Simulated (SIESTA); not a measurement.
**BAs: 7 runs along one coordinate**

System: BAs (F-43m, 2 atoms in the cell).
Method: Kohn-Sham DFT of a periodic cell, PBE, PseudoDojo 0.4 standard, converted to PSML, no spin polarisation (SIESTA 5.4.2).

The 7 runs differ only in the geometry, by an even scaling of the cell at fixed fractional positions. The structure derives from an entry of the Crystallography Open Database.

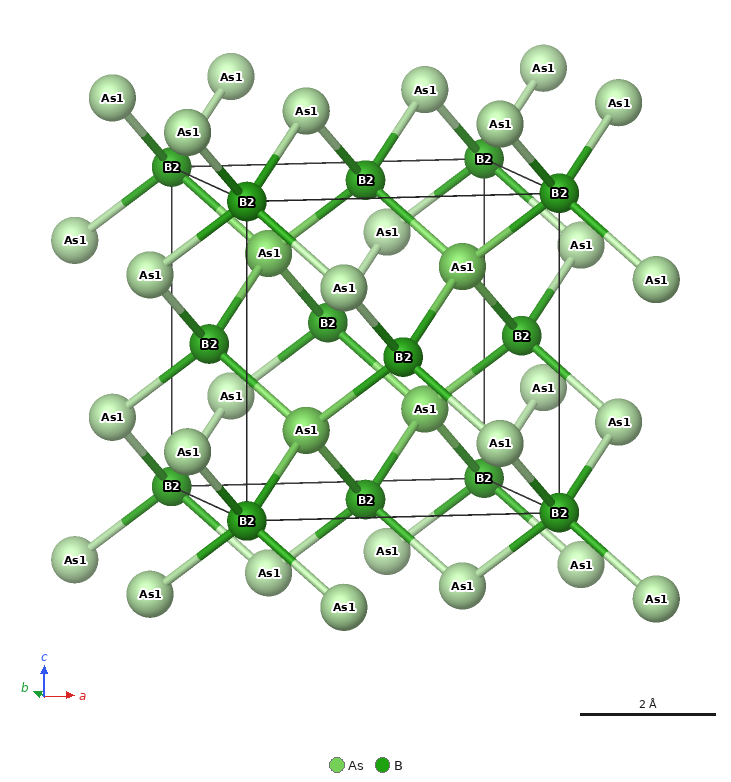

Figure 1. The structure of run 4 (ball-and-stick view of the cell 4 times as large as that of the calculation, set on its symmetry axes, seen slightly off an axis; neighbours outside the cell are drawn fainter; atoms are numbered from 1 in the order of the input).

### Input of run 4
```
SystemName                      BAs
SystemLabel                     BAs
NumberOfSpecies                 2
NumberOfAtoms                   2
%block ChemicalSpeciesLabel
  1  33 As
  2   5 B
%endblock ChemicalSpeciesLabel

LatticeConstant                 1.0 Ang
%block LatticeVectors
     0.0000000000     2.3885000000     2.3885000000
     2.3885000000     0.0000000000     2.3885000000
     2.3885000000     2.3885000000     0.0000000000
%endblock LatticeVectors
AtomicCoordinatesFormat         Ang
%block AtomicCoordinatesAndAtomicSpecies
     3.5827500000     3.5827500000     3.5827500000  1
     0.0000000000     0.0000000000     0.0000000000  2
%endblock AtomicCoordinatesAndAtomicSpecies

%block kgrid.MonkhorstPack
   10   0   0  0.0
    0  10   0  0.0
    0   0  10  0.0
%endblock kgrid.MonkhorstPack
XC.Functional                   GGA
XC.Authors                      PBE
PAO.BasisSize                   DZP
PAO.EnergyShift                 0.003 Ry
Mesh.Cutoff                     500 Ry
OccupationFunction              FD
ElectronicTemperature           0.05 eV
MaxSCFIterations                120
SCF.MustConverge                false
SCF.Mixer.Method                Pulay
SCF.Mixer.Weight                0.25
SCF.Mixer.History               8
SCF.DM.Tolerance                5.0e-05
SCF.H.Tolerance                 1.0e-03 eV
WriteForces                     true
Charge.Mulliken                 end
%block PAO.Basis
  As 4
  n=4 0 2
    5.512 0.000
  n=4 1 2
    7.356 0.000
  n=3 2 2
    2.890 0.000
  n=4 2 1
    7.356
%endblock PAO.Basis
```

Command:
```bash
siesta < BAs.fdf > BAs.out 2>&1
```

Lattice vectors (Å) and fractional positions of run 4:
```
   0.000000    2.388500    2.388500
   2.388500    0.000000    2.388500
   2.388500    2.388500    0.000000
As  0.750000  0.750000  0.750000
B   0.000000  0.000000  0.000000
```

Run 2 differs from it as follows:
```diff
-     0.0000000000     2.3885000000     2.3885000000
-     2.3885000000     0.0000000000     2.3885000000
-     2.3885000000     2.3885000000     0.0000000000
+     0.0000000000     2.3562190158     2.3562190158
+     2.3562190158     0.0000000000     2.3562190158
+     2.3562190158     2.3562190158     0.0000000000
-     3.5827500000     3.5827500000     3.5827500000  1
+     3.5343285237     3.5343285237     3.5343285237  1
```

### Results, with one run withheld

```tsv
run	volume per atom (Å³)	free energy per atom, from the lowest run given (meV)	pressure (GPa)	gap on the mesh (eV)
1	12.809	55.94	14.82	1.29
2	13.081	?	?	?
3	13.354	18.18	7.83	1.33
4	13.626	7.50	4.74	1.34
5	13.899	1.78	2.15	1.36
6	14.171	0.00	−0.07	1.38
7	14.444	2.11	−2.42	1.39
```

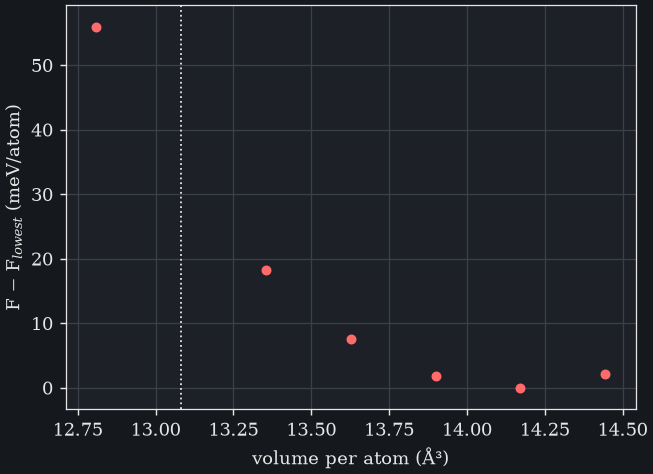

Figure 2. Free energy per atom of the runs given; the dotted line marks run 2.

Fit the runs given and predict run 2.

A cubic polynomial in V^(−2/3) (the Birch–Murnaghan form), fitted to the 6 runs given, misses them by at most 0.08 meV per atom. With x = V^(−2/3) − 0.17466 Å⁻², it reads F = 5.5482 + 2972.1 x + 4.0477e+05 x² + 1.2874e+06 x³ (meV per atom). At run 2 it gives 34.09 meV per atom, and the run itself gives 34.13. The slope of the fit gives a pressure −dF/dV of 11.05 GPa there, and the run prints 11.00 GPa. The two needn't agree exactly: the fit is approximate, and the printed stress is taken on a finite basis. The fit has its minimum at 14.152 Å³ per atom, where V d²F/dV² gives 115 GPa: the bulk modulus at this level, since symmetry fixes the shape and the positions. The gap on the mesh goes, without turning, from 1.29 eV in run 1 to 1.39 eV in run 7; run 2 has 1.31 eV. These are gaps of this functional on this mesh, which can miss the band edges; they aren't the measured gap.

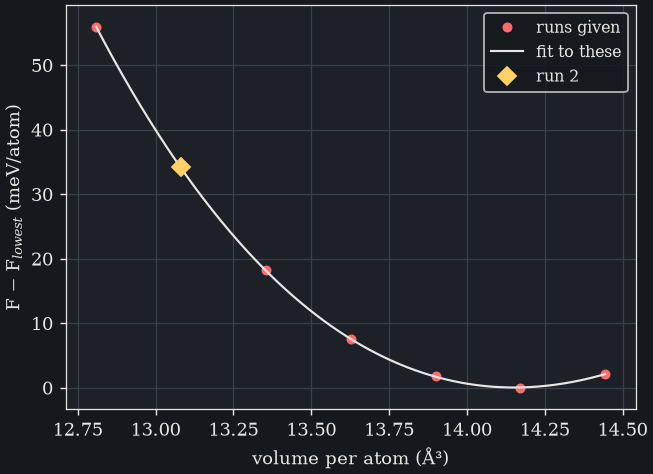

Figure 3. The fit and the withheld run.

### Some lines of the output (run 2)
```
[...]
outcell: Cell volume (Ang**3)        :     26.1624
stepf: Fermi-Dirac step function
siesta: Etot    =     -2964.860281
siesta: FreeEng =     -2964.860281
        iscf     Eharris(eV)        E_KS(eV)     FreeEng(eV)     dDmax    Ef(eV) dHmax(eV)
siesta: E_KS(eV) =            -2965.6402
siesta: E_KS - E_eggbox =     -2965.6402
siesta: Etot    =     -2965.640182
siesta: FreeEng =     -2965.640182
siesta:         Fermi =      -4.475205
siesta: Cell volume =         26.162363 Ang**3
    Orbital volume contribution        =           1.885954 eV
```

Notes: Points of doubt noted for this run: mulliken charges of long orbitals. With a small basis of atomic orbitals these values can differ much from converged plane-wave results.

Cost: 7 timed runs behind this (PBE single point; inputs of 2 atoms) took 38 to 44 s of wall time each (median 41 s), on one thread of Intel Xeon Platinum 8488C (Sapphire Rapids). The hosts were shared with other jobs.
